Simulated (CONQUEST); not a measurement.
**HfO2: 7 runs along one coordinate**

System: HfO2 (Pca2₁, 12 atoms in the cell).
Method: Kohn-Sham DFT of a periodic cell, PBEsol, PseudoDojo NC PBEsol, no spin polarisation (CONQUEST 1.3).

The 7 runs differ only in the geometry, by an even scaling of the cell at fixed fractional positions. The structure derives from a Materials Project entry.

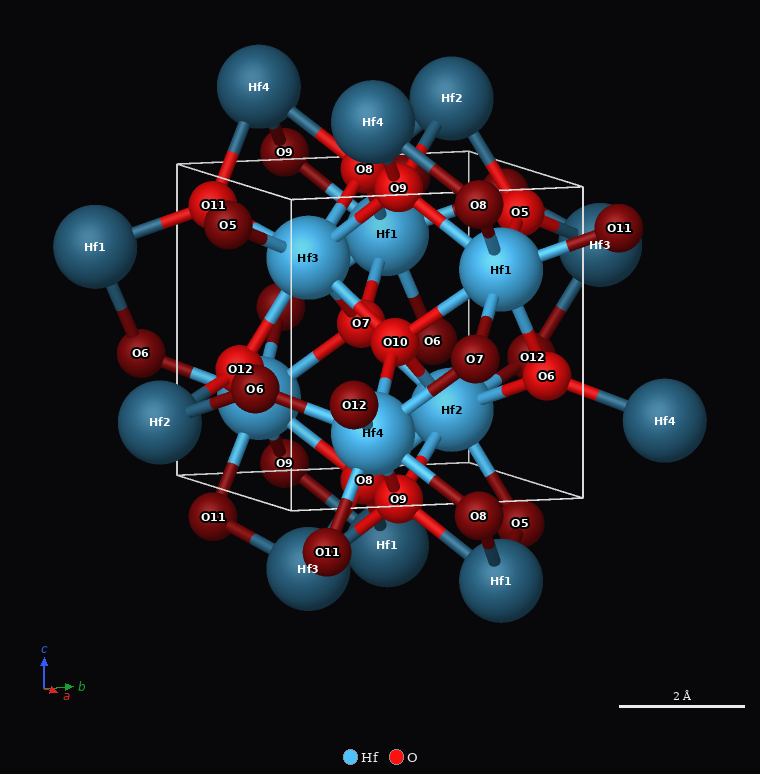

Figure 1. The structure of run 4 (ball-and-stick view of the cell of the calculation, set on other vectors, seen slightly off an axis; neighbours outside the cell are drawn fainter; atoms are numbered from 1 in the order of the input).

## Input of run 4
```
IO.Title HfO2
IO.Coordinates coords.dat
IO.FractionalAtomicCoords T
IO.Iprint 2
IO.Iprint_init 1
General.NumberOfSpecies 2
General.PseudopotentialType hamann
AtomMove.TypeOfRun static
AtomMove.FullStress T
Grid.PointsAlongX 60
Grid.PointsAlongY 60
Grid.PointsAlongZ 60
DM.SolutionMethod diagon
Diag.MPMesh T
Diag.GammaCentred T
Diag.MPMeshX 6
Diag.MPMeshY 5
Diag.MPMeshZ 5
Diag.kT 0.00183747
minE.SCTolerance 1e-6
SC.MaxIters 100
IO.AtomChargeOutput T
%block ChemicalSpeciesLabel
1 178.490 Hf
2 16.000 O
%endblock
```

Command:
```bash
OMP_NUM_THREADS=1 Conquest
```

Lattice vectors (Å) and fractional positions of run 4:
```
   5.004764    0.000000    0.000000
   0.000000    5.032685    0.000000
   0.000000    0.000000    5.219463
Hf  0.732521  0.741440  0.966994
Hf  0.732521  0.241440  0.533006
Hf  0.267479  0.741440  0.466994
Hf  0.267479  0.241440  0.033006
O   0.928645  0.879267  0.632127
O   0.928645  0.379267  0.867873
O   0.539883  0.492292  0.233949
O   0.539883  0.992292  0.266051
O   0.460117  0.992292  0.766051
O   0.460117  0.492292  0.733949
O   0.071355  0.879267  0.132127
O   0.071355  0.379267  0.367873
```

Run 5 has the same physical settings and fractional positions; its lattice vectors (Å) are:
```
   5.037909    0.000000    0.000000
   0.000000    5.066015    0.000000
   0.000000    0.000000    5.254030
```

## Results, with one run withheld

| run | volume per atom (Å³) | free energy per atom, from the lowest run given (meV) | pressure (GPa) | gap on the mesh (eV) |
| --- | --- | --- | --- | --- |
| 1 | 10.298 | 49.48 | 21.96 | 4.42 |
| 2 | 10.517 | 24.38 | 14.96 | 4.35 |
| 3 | 10.736 | 8.18 | 8.83 | 4.28 |
| 4 | 10.955 | 0.00 | 3.19 | 4.21 |
| 5 | 11.175 | ? | ? | ? |
| 6 | 11.394 | 4.63 | −6.38 | 4.08 |
| 7 | 11.613 | 16.20 | −10.50 | 4.01 |

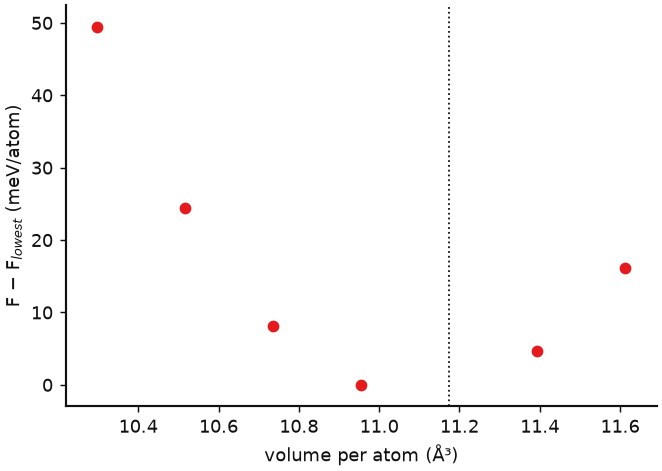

Figure 2. Free energy per atom of the runs given; the dotted line marks run 5.

What should run 5 give?

A cubic polynomial in V^(−2/3) (the Birch–Murnaghan form), fitted to the 6 runs given, misses them by at most 0.02 meV per atom. With x = V^(−2/3) − 0.20338 Å⁻², it reads F = 1.2503 + 2278.5 x + 4.8558e+05 x² + 99839 x³ (meV per atom). At run 5 it gives −0.97 meV per atom, and the run itself gives −0.89. The slope of the fit gives a pressure −dF/dV of −1.80 GPa there, and the run prints −1.75 GPa. The fit has its minimum at 11.094 Å³ per atom, where V d²F/dV² gives 252 GPa. Cell shape and fractional positions are held, so this is the stiffness under even scaling; the relaxed bulk modulus wasn't computed. The gap on the mesh goes, without turning, from 4.42 eV in run 1 to 4.01 eV in run 7; run 5 has 4.14 eV. These are gaps of this functional on this mesh, which can miss the band edges; they aren't the measured gap.

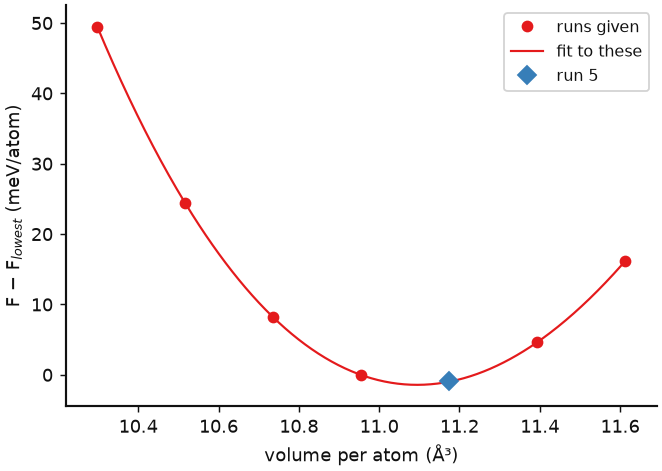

Figure 3. The fit and the withheld run.

## Some lines of the output (run 5)
```
[...]
      Using Fermi-Dirac smearing
          DFT Total Energy                 :      -357.328659410732030 Ha
          DFT Total Energy                 :      -357.883492627595842 Ha
          DFT Total Energy                 :      -358.185760514255207 Ha
          DFT Total Energy                 :      -358.175495093515394 Ha
          DFT Total Energy                 :      -358.185832355025582 Ha
          DFT Total Energy                 :      -358.186871669324773 Ha
          DFT Total Energy                 :      -358.186896917589365 Ha
          DFT Total Energy                 :      -358.186897155887777 Ha
          DFT Total Energy                 :      -358.186897156789200 Ha
      |* DFT total energy        =      -358.186897156789200 Ha
    force: Average pressure:     -1.74897321 GPa
```

Notes: Spin–orbit coupling is left out, which matters for Hf. With a small basis of atomic orbitals these values can differ much from converged plane-wave results.

Run times: 7 timed runs behind this (PBEsol equation of state) took 4.3 to 4.9 min of wall time each (median 4.7 min), on one thread of Intel Xeon Platinum 8488C (Sapphire Rapids). The hosts were shared with other jobs.
